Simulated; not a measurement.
TaN and related structures: several calculations on one system

## 1. Relaxation

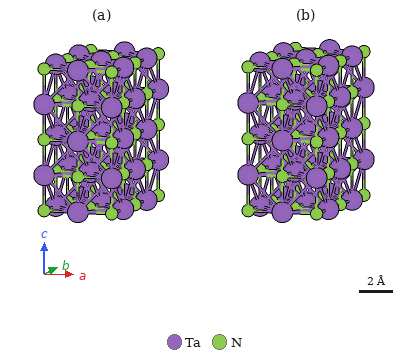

The structure of solid TaN (set up in Fm-3m) (coarse preliminary run) before (left) and after (right) a relaxation, at one scale.

Style: ball-and-stick. Shown: the conventional cell (4 times the calculation's cell), repeated 1 × 2 × 2 with one cell outlined, slightly off an axis. Lengths and directions refer to the drawn axes.

Computed with DFT PBE, scalar-relativistic, plane waves, PAW. Set-up: plane-wave cutoff 420 eV; k-point mesh 8 × 8 × 8; occupations gaussian; smearing width 0.1 eV; no spin polarisation; cell and atoms relaxed; force threshold 0.05 eV/Å; at most 80 steps.

### Describe what moved and what it gained.

The atoms keep their places relative to the cell (all moves are under 0.005 Å). Cell: a = b = c 4.358 → 4.418 Å (+1.4 %). Volume +4.2 %. Near-neighbour distances that change, for instance: Ta–Ta 3.082 → 3.124 Å, N–Ta 2.179 → 2.209 Å. The space group stays Fm-3m (No. 225). After 2 accepted moves (3 points after the start) the energy has fallen by 19.2 meV per atom. All forces vanish by symmetry, so only the cell relaxes. Pressure: 14.74 GPa at the start and −0.06 GPa at the end. The SCF was repeated once at an unchanged geometry on a basis and grid sized afresh for the cell, which shifted the energy by 1.8 meV per atom at most.

## 2. Relaxation

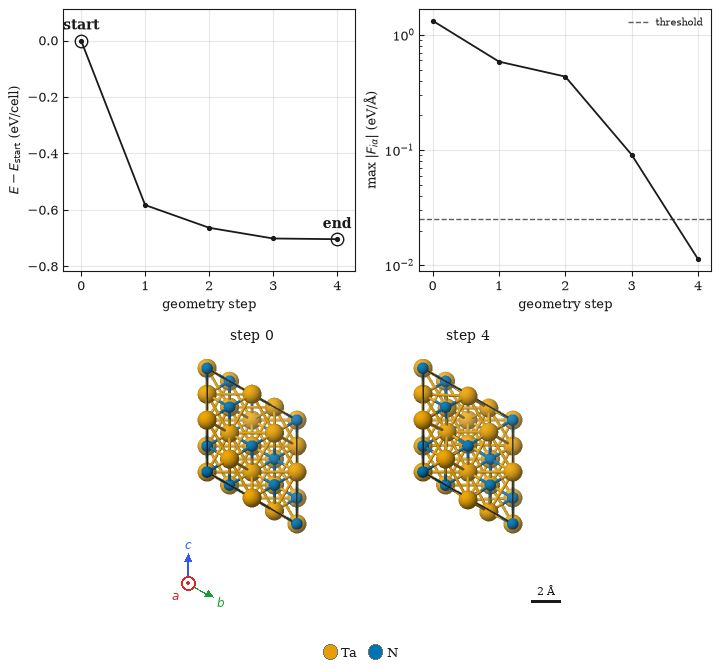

First and last geometry of a relaxation of a defect cell of composition Ta$_{16}$N$_{15}$, with the history of the run. A ball-and-stick model of the cell of the calculation (origin shifted), seen along the a axis.

Case: N vacancy (site a), charge +0, atoms relaxed at the host's cell.

Level of theory: DFT PBE, scalar-relativistic, plane waves, PAW. (plane-wave cutoff 420 eV; k-point mesh 4 × 4 × 4; occupations gaussian; smearing width 0.1 eV; mesh shifted by (0.5, 0.5, 0.5); no spin polarisation; atoms relaxed in a fixed cell; force threshold 0.025 eV/Å; at most 45 steps)

> Did the run converge, and what did it change?

It converged. The largest moves, 0.16 Å, are those of Ta atoms. Largest moves by element: Ta 0.16 Å, N 0.01 Å. The lattice vectors keep their values. Some distances before and after: Ta–Ta 3.123 → 2.894 Å, N–Ta 2.209 → 2.371 Å, Ta–Ta 3.123 → 3.240 Å, N–Ta 2.209 → 2.215 Å. Among the angles between lasting bonds that change: Ta–N–Ta 90.0° → 81.9°, Ta–N–Ta 90.0° → 94.2°, Ta–N–Ta 180.0° → 176.1°. The energy falls by 0.704 eV per cell of the calculation in 4 geometry steps. Largest force component: 1.3 eV/Å at the start, 0.011 eV/Å at the end.

Limits of the set-up: the cell has an odd number of electrons but was run without spin polarisation; the periodic images lie only 7.7 Å apart, so the values are limited by the cell's size.

## 3. Defect

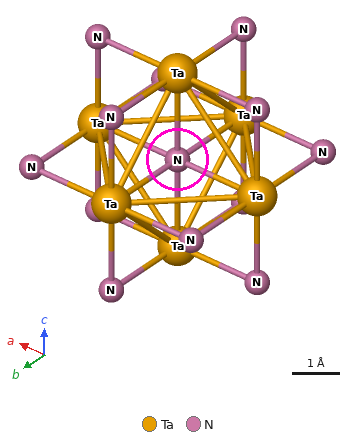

Perfect TaN. Style: ball-and-stick. Shown: the atoms within 3.8 Å of one point, from a free direction.

Theory: DFT PBE, scalar-relativistic, plane waves, PAW. Settings: plane-wave cutoff 420 eV; k-point mesh 4 × 4 × 4; occupations gaussian; smearing width 0.1 eV; mesh shifted by (0.5, 0.5, 0.5); no spin polarisation. The cell is small and the k-mesh coarse, so the numbers are rough. The axes drawn are those of the host's conventional cell.

A nitrogen atom is taken out (a vacancy) at the ringed place, in charge state 0. The supercell has 32 sites, and the atoms are relaxed at the host's cell.

### Predict the relaxed surroundings of the defect.

Around the empty N site the host had 6 Ta at 2.21 Å; after relaxation the nearest atoms are 6 Ta at 2.05 Å. Of the host's atoms, a tantalum atom moves furthest from its site, by 0.16 Å. Relaxing the atoms from the host's sites lowers the energy by 0.70 eV. At a tolerance of 0.02 Å the relaxed supercell has space group Im-3m.

The relaxed defect, seen from the same direction:

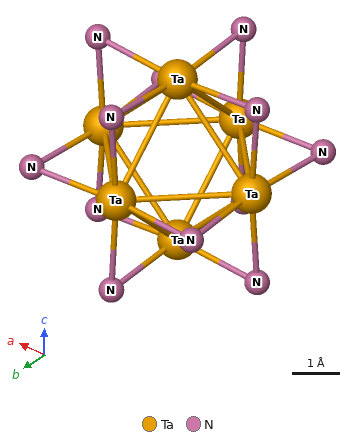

Wall-clock times, where recorded: PBE cell relaxation (2 atoms), 1.7 s on 2 threads of Arm Neoverse V2; PBE single point (32 atoms), 2.9 s on 4 threads of AMD EPYC 9R45 (Zen 5); PBE relaxation (31 atoms), 43 s on 4 threads of virtual AMD Turin (Zen 5). Launch command of the longest: `dft run input.yaml --threads 4 --pin off --max-ram 10240MiB --backend cpu --events-out ev --progress --plain --runs-dir out`. The times give a sense of scale, and aren't a controlled comparison. The machines were shared, and the program was a development build.
